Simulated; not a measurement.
**Run report: TaAs₂, single-point calculation**

TaAs₂ (C2/m, 12 atoms in the cell), computed with DFT, RPBE, plane waves, PAW, no spin polarisation.

The structure derives from a Materials Project entry. Figures and captions count atoms from 1; the log counts them from 0 in places.

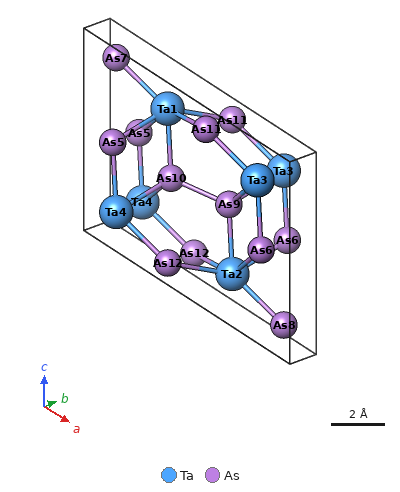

The input geometry (ball-and-stick view of the cell of the calculation, seen slightly off an axis; atoms are numbered from 1 in the order of the input).

Key numbers:

```json
{"quantity": "outcome", "value": "converged"}
{"quantity": "space group (tolerance 0.01 Å)", "value": "C2/m (12)"}
{"quantity": "electrons treated", "value": "172"}
{"quantity": "free energy", "value": "−78680.3183 eV"}
{"quantity": "Fermi energy", "value": "14.312 eV"}
{"quantity": "gap on the k-point mesh", "value": "none (metallic)"}
{"quantity": "pressure", "value": "−1.10 GPa"}
{"quantity": "largest force (length of the vector)", "value": "0.052 eV/Å"}
{"quantity": "hardware", "value": "1 thread of AMD EPYC (Zen 5), 32 GiB of memory available, shared host"}
{"quantity": "wall time", "value": "1.9 min"}
{"quantity": "peak memory", "value": "2.2 GiB"}
```

Remarks:

Settings chosen away from the usual ones: hamiltonian.xc set to rpbe (from pbe); crystal.symmetry set to {"detect": false}. Spin–orbit coupling is left out, which matters for Ta.

The input:
```yaml
crystal:
  lattice:
    - [9.6245572428, 0.0, -0.0189588771]
    - [0.0, 3.487433792, 0.0]
    - [-3.9766924714, 0.0, 6.7427252002]
  atoms:
    - { symbol: Ta, position: [0.3426355296, 0.5, 0.8045593784] }
    - { symbol: Ta, position: [0.6573644704, 0.5, 0.1954406216] }
    - { symbol: Ta, position: [0.8426355296, 0.0, 0.8045593784] }
    - { symbol: Ta, position: [0.1573644704, 0.0, 0.1954406216] }
    - { symbol: As, position: [0.1401026382, 0.0, 0.5278817126] }
    - { symbol: As, position: [0.8598973618, 0.0, 0.4721182874] }
    - { symbol: As, position: [0.0931910637, 0.5, 0.8920263725] }
    - { symbol: As, position: [0.9068089363, 0.5, 0.1079736275] }
    - { symbol: As, position: [0.6401026382, 0.5, 0.5278817126] }
    - { symbol: As, position: [0.3598973618, 0.5, 0.4721182874] }
    - { symbol: As, position: [0.5931910637, 0.0, 0.8920263725] }
    - { symbol: As, position: [0.4068089363, 0.0, 0.1079736275] }
  symmetry: { detect: false }
basis:
  ecutwfc: 420
kpoints:
  mp_grid: { grid: [6, 10, 6] }
hamiltonian:
  xc: rpbe
scf:
  occupations: { method: gaussian, width: 0.1 }
output:
  forces: true
  eigenvalues: true
  stress: true
```

Launch command:
```bash
dft run input.yaml --threads 1 --pin off --max-ram 2560MiB --backend cpu --events-out ev --progress --plain --runs-dir out
```

The program's output:
```
Engine: dft, x86_64-unknown-linux-gnu
Pseudopotentials: kind: paw
Pseudopotential: Ta, paw, valence charge 13, recommended cutoff 420 eV (normal), Ta.paw
Pseudopotential: As, paw, valence charge 15, recommended cutoff 420 eV (normal), As.paw
Functional definition: RPBE
  parameter kappa = 0.804
  parameter beta = 0.06672455060314922
  exchange = rpbe_x(kappa = kappa, mu = beta*pi^2/3)
  correlation = pbe_c(beta = beta)
Crystal: 12 atoms, lattice volume = 226.057 Å³
Basis set: ecut = 420 eV, 4417 PW (Γ), exchange–correlation on 144×48×108 points (8 copies of the dense FFT grid, shifted against one another)
Bands: 104, of which v1, the nominal top of the filled ones, is band 86 counted from 1 (85 counted from 0)
Symmetry: 1 space group operations
k-points: 184 of 360 (time reversal used)
Non-local potential: Ta, projectors of the file, l = 0: 3, l = 1: 2, l = 2: 2, l = 3: 1
Non-local potential: As, projectors of the file, l = 0: 2, l = 1: 2, l = 2: 3, l = 3: 1
PAW form: soft (Blöchl's): semilocal exchange-correlation on the pseudo side does not see the compensation charge
PAW frozen core: Ta, regenerated for the run's functional, and the local potential with it (the file was generated under x = pbe(κ = 0.804, μ = 0.2195149727645171), c = pbe(β = 0.06672455060314922))
PAW frozen core: As, regenerated for the run's functional, and the local potential with it (the file was generated under x = pbe(κ = 0.804, μ = 0.2195149727645171), c = pbe(β = 0.06672455060314922))
PAW one-centre angular grid: Ta, 590 points (default); XC on 64 Gauss nodes
PAW one-centre angular grid: As, 590 points (default); XC on 64 Gauss nodes
Initial density: superposition of atomic densities (neutral atoms: chi_scale 0, normalization atom), corrected by the library's trained network
Initial wavefunctions: pseudopotential atomic-orbital guess
Functional: x = rpbe, c = pbe(β = 0.06672455060314922)
SCF iter   1: F=—  HF=-78680.307569 eV  |F-HF|=—  |Δ(HF+E_count)|=         —  Δρ=4.95e-3  dr2=4.64e-2  ethr=1.77e-3  ⟨swp⟩=5.5  Hψ=68974  notcnv=0  defer=92
preconditioner: auto → Kerker (q_TF=auto, 2.607 Å⁻¹)  [metal: Δε(μ)=0.008 eV  Ē_g=7.845 eV  σ=0.100 eV  W_gap=0.04  n_scr=72 (ndim 8)  ℏωp=19.1 eV  f_vac=0.000  D(μ)=1.34/eV (n_scr^D=6)]
SCF iter   2: F=—  HF=-78680.314485 eV  |F-HF|=—  |Δ(HF+E_count)|=   6.92e-3  Δρ=3.01e-3  dr2=2.14e-2  ethr=2.70e-5  ⟨swp⟩=2.0  Hψ=36141  notcnv=0  defer=113
SCF iter   3: F=—  HF=-78680.319139 eV  |F-HF|=—  |Δ(HF+E_count)|=   4.65e-3  Δρ=6.68e-4  dr2=2.59e-3  ethr=1.25e-5  ⟨swp⟩=2.5  Hψ=26254  notcnv=0  defer=113
SCF iter   4: F=—  HF=-78680.318073 eV  |F-HF|=—  |Δ(HF+E_count)|=   1.07e-3  Δρ=3.21e-4  dr2=4.25e-4  ethr=1.51e-6  ⟨swp⟩=2.0  Hψ=32156  notcnv=0  defer=113
SCF iter   5: F=—  HF=-78680.318101 eV  |F-HF|=—  |Δ(HF+E_count)|=   2.78e-5  Δρ=8.36e-5  dr2=4.41e-5  ethr=2.47e-7  ⟨swp⟩=2.0  Hψ=22273  notcnv=0  defer=113
SCF iter   6: F=—  HF=-78680.318288 eV  |F-HF|=—  |Δ(HF+E_count)|=   1.87e-4  Δρ=2.67e-5  dr2=4.73e-6  ethr=2.56e-8  ⟨swp⟩=2.0  Hψ=28475  notcnv=0  defer=113
SCF iter   7: F=—  HF=-78680.318288 eV  |F-HF|=—  |Δ(HF+E_count)|=   1.81e-7  Δρ=1.38e-5  dr2=6.14e-7  ethr=2.75e-9  ⟨swp⟩=2.0  Hψ=32163  notcnv=0  defer=113
SCF iter   8: F=—  HF=-78680.318287 eV  |F-HF|=—  |Δ(HF+E_count)|=   4.26e-7  Δρ=5.35e-6  dr2=1.03e-7  ethr=5.81e-11  ⟨swp⟩=8.9  Hψ=88225  notcnv=0
SCF iter   9: F=-78680.318287 eV  HF=-78680.318287 eV  |F-HF|=1.94e-9  |Δ(HF+E_count)|=   3.95e-8  Δρ=1.55e-6  dr2=9.18e-9  ethr=5.81e-11  ⟨swp⟩=4.2  Hψ=58893  notcnv=0
SCF 1 converged in 9 iterations: F = -78680.318287 eV  dr2 = 9.18e-9
  greatest PAW one-centre occupation: 0.999 electrons in one spin orbital (limit 2), on the As atom at site 9 (counted from 0), in its partial waves of l = 2
```

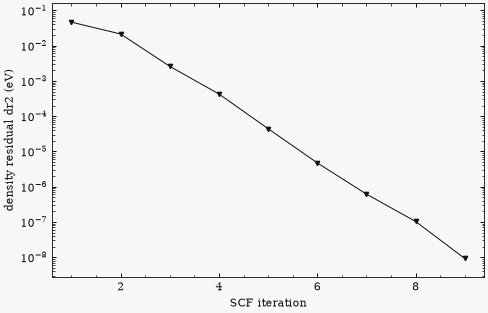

Convergence of the self-consistent field: density residual dr2 against the SCF iteration. The residual falls at every step.

```
SCF converged after 9 iterations
Free energy (F): -78680.318287 eV
Harris-Foulkes:  -78680.318287 eV  (|F-HF|=1.94e-9)
Internal energy: -78680.311395 eV  (E = F + TS)
E sigma→0 (E₀):  -78680.314841 eV
Entropy (-TS):   -0.006892 eV (-0.574 meV/atom)
Fermi energy:    14.311755 eV
--- Per-component energies (eV) ---
  E_band       = -2053.172646
  E_kinetic    = 2285.665984
  E_local      = -14562.199774  (includes V_loc(G=0)·N_el)
  E_nonlocal   = -5320.950722
  E_hartree    = 7789.292755
  E_xc         = -1510.363930
  E_vxc        = -1451.400191  (∫ρ·V_xc dr)
  E_paw        = -48363.574465  (= ΣΔE_a)
  E_vpaw       = 1417.127655  (= ΣTr[D̂ρ^β])
  E_aug_tail   = 0.000682  (compensation charges beyond the density's cutoff)
  E_ewald      = -18996.197379
  E_core_change = -1.984547  (= ΣΔE_core)
  E_smearing   = -0.006892  (= −TS)
  E_closure    = 0.000000  (closes the sum)
  Σ components = -78680.318287   (vs F -78680.318287, Δ=0.00e0)
--- Forces (eV/Å), atoms counted from 1 ---
  atom   1  Ta    -0.01588655     0.00000002    -0.00531267
  atom   2  Ta     0.01588657    -0.00000001     0.00531269
  atom   3  Ta    -0.01588653    -0.00000001    -0.00531267
  atom   4  Ta     0.01588652     0.00000001     0.00531261
  atom   5  As    -0.03108268    -0.00000000    -0.01856793
  atom   6  As     0.03108270     0.00000000     0.01856792
  atom   7  As     0.03932179     0.00000001    -0.03351004
  atom   8  As    -0.03932179    -0.00000001     0.03351004
  atom   9  As    -0.03108270     0.00000000    -0.01856793
  atom  10  As     0.03108269    -0.00000000     0.01856795
  atom  11  As     0.03932179     0.00000000    -0.03351004
  atom  12  As    -0.03932179    -0.00000001     0.03351004
  max |Σ_I F_I| component: 5.10e-8 eV/Å
--- Stress (GPa, compression-positive) ---
       -3.777123       0.000000       0.016563
        0.000000      -1.993155      -0.000000
        0.016563      -0.000000       2.464741
  P = ⅓ Tr σ = -1.1018 GPa (-11.018 kbar)
--- Band table (eV; the first three rows and the last of 184) ---
  k-point 0: bands = ["-53.8824", "-53.8822", "-53.8694", "-53.8693", "-21.3360", "-21.3287", "-21.3070", "-21.2799", "-21.2755", "-21.2669", "-21.2507", "-21.2484", "-21.2396", "-21.2346", "-21.2285", "-21.2098", "-21.1966", "-21.1936", "-21.1895", "-21.1864", "-21.1796", "-21.1745", "-21.1697", "-21.1675", "-21.0726", "-21.0591", "-21.0590", "-21.0563", "-21.0548", "-21.0525", "-21.0488", "-21.0475", "-21.0454", "-21.0423", "-21.0341", "-21.0256", "-21.0255", "-21.0248", "-21.0248", "-21.0208", "-21.0137", "-21.0116", "-21.0078", "-21.0004", "-20.4549", "-20.4355", "-20.4210", "-20.3853", "-20.3821", "-20.3536", "-20.3422", "-20.3304", "-20.3125", "-20.3090", "-20.1986", "-20.1830", "0.5707", "2.4894", "2.5400", "2.5818", "2.9428", "3.0971", "4.1846", "5.5208", "8.3634", "8.7735", "9.6916", "9.7111", "9.7706", "10.2971", "11.4195", "11.4336", "11.8892", "12.2228", "12.2771", "12.4039", "12.4909", "12.4963", "12.7347", "13.1768", "13.3090", "13.3737", "13.4627", "13.9609", "14.1179", "14.3050", "14.8353", "15.2023", "15.2098", "15.5521", "15.7360", "16.0707", "16.3958", "17.0454", "17.1375", "17.3595", "17.4050", "17.6397", "18.0603", "18.0933", "18.2379", "18.8229", "18.9433", "18.9730"]
  k-point 1: bands = ["-53.8823", "-53.8822", "-53.8694", "-53.8694", "-21.3359", "-21.3286", "-21.3070", "-21.2799", "-21.2755", "-21.2676", "-21.2508", "-21.2484", "-21.2396", "-21.2340", "-21.2285", "-21.2098", "-21.1964", "-21.1936", "-21.1896", "-21.1864", "-21.1796", "-21.1745", "-21.1697", "-21.1673", "-21.0723", "-21.0595", "-21.0588", "-21.0564", "-21.0549", "-21.0525", "-21.0487", "-21.0475", "-21.0456", "-21.0423", "-21.0342", "-21.0256", "-21.0255", "-21.0250", "-21.0248", "-21.0206", "-21.0137", "-21.0117", "-21.0079", "-21.0004", "-20.4506", "-20.4412", "-20.4165", "-20.3898", "-20.3775", "-20.3567", "-20.3411", "-20.3318", "-20.3111", "-20.3100", "-20.1946", "-20.1868", "0.6547", "2.2786", "2.3534", "2.5158", "3.0130", "3.3654", "4.2954", "5.5353", "8.4188", "8.8902", "8.9892", "9.6087", "9.7168", "10.9482", "11.5146", "11.6368", "11.9305", "12.0787", "12.1244", "12.3481", "12.5652", "12.7081", "12.7178", "12.9701", "13.3054", "13.3933", "13.5133", "13.8903", "14.0722", "14.1855", "14.8719", "15.4016", "15.4568", "15.6669", "15.6900", "15.6913", "16.1980", "16.7636", "17.0255", "17.3319", "17.6265", "17.7622", "18.1196", "18.1891", "18.3989", "18.6772", "18.9356", "18.9899"]
  k-point 2: bands = ["-53.8823", "-53.8823", "-53.8694", "-53.8694", "-21.3356", "-21.3285", "-21.3069", "-21.2800", "-21.2755", "-21.2690", "-21.2510", "-21.2484", "-21.2395", "-21.2327", "-21.2285", "-21.2099", "-21.1962", "-21.1936", "-21.1899", "-21.1862", "-21.1797", "-21.1744", "-21.1698", "-21.1670", "-21.0716", "-21.0601", "-21.0588", "-21.0567", "-21.0550", "-21.0524", "-21.0486", "-21.0475", "-21.0459", "-21.0423", "-21.0344", "-21.0256", "-21.0255", "-21.0255", "-21.0248", "-21.0203", "-21.0137", "-21.0118", "-21.0082", "-21.0004", "-20.4493", "-20.4414", "-20.4105", "-20.3950", "-20.3724", "-20.3628", "-20.3385", "-20.3341", "-20.3124", "-20.3089", "-20.1946", "-20.1870", "0.8909", "1.8900", "2.1175", "2.3159", "3.3371", "3.6184", "4.4525", "5.5547", "8.3327", "8.6774", "8.9877", "9.3570", "9.6811", "11.2279", "11.7852", "11.8222", "11.9518", "12.0600", "12.0900", "12.5249", "12.5598", "12.6068", "12.6116", "13.1247", "13.3567", "13.5120", "13.5256", "13.5975", "13.9579", "14.2554", "14.8621", "14.9117", "15.3440", "15.8664", "15.9133", "16.0098", "16.0416", "16.7884", "16.8106", "17.2364", "17.6647", "17.8884", "17.9442", "18.0813", "18.1390", "18.7560", "18.8934", "18.9502"]
  k-point 183: bands = ["-53.8788", "-53.8788", "-53.8660", "-53.8660", "-21.3284", "-21.3284", "-21.3013", "-21.3013", "-21.2659", "-21.2659", "-21.2541", "-21.2541", "-21.2318", "-21.2318", "-21.2210", "-21.2210", "-21.1974", "-21.1974", "-21.1959", "-21.1959", "-21.1763", "-21.1763", "-21.1686", "-21.1686", "-21.0743", "-21.0743", "-21.0620", "-21.0620", "-21.0518", "-21.0518", "-21.0452", "-21.0452", "-21.0430", "-21.0430", "-21.0396", "-21.0396", "-21.0367", "-21.0367", "-21.0177", "-21.0177", "-21.0105", "-21.0105", "-21.0019", "-21.0019", "-20.4809", "-20.4809", "-20.4259", "-20.4259", "-20.3926", "-20.3926", "-20.3819", "-20.3819", "-20.3446", "-20.3446", "-20.1660", "-20.1660", "2.7860", "2.7860", "3.3447", "3.3447", "4.1060", "4.1060", "4.7371", "4.7371", "8.5682", "8.5682", "8.7633", "8.7633", "9.7277", "9.7277", "9.9339", "9.9339", "10.5471", "10.5471", "11.6783", "11.6783", "11.8741", "11.8741", "12.2027", "12.2027", "12.5747", "12.5747", "12.7419", "12.7419", "13.4661", "13.4661", "15.0071", "15.0071", "15.6498", "15.6498", "16.1896", "16.1896", "16.9814", "16.9814", "17.6527", "17.6527", "17.6821", "17.6821", "18.0167", "18.0167", "18.0592", "18.0592", "19.0837", "19.0837"]
```

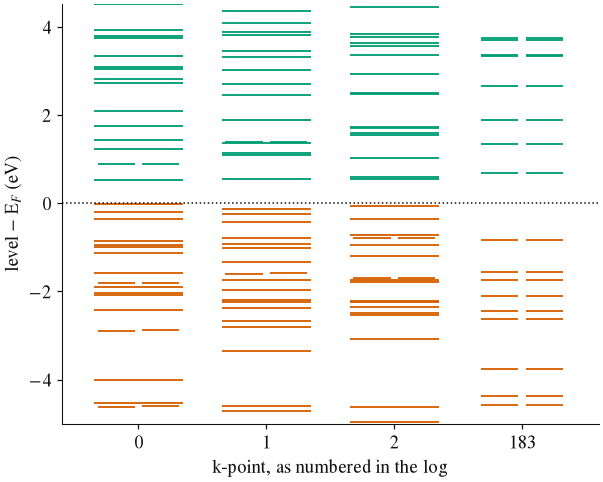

Kohn–Sham levels near the Fermi level (dotted) at the few k-points that the log prints; levels within 0.02 eV of each other stand side by side. The system is metallic on the full mesh.
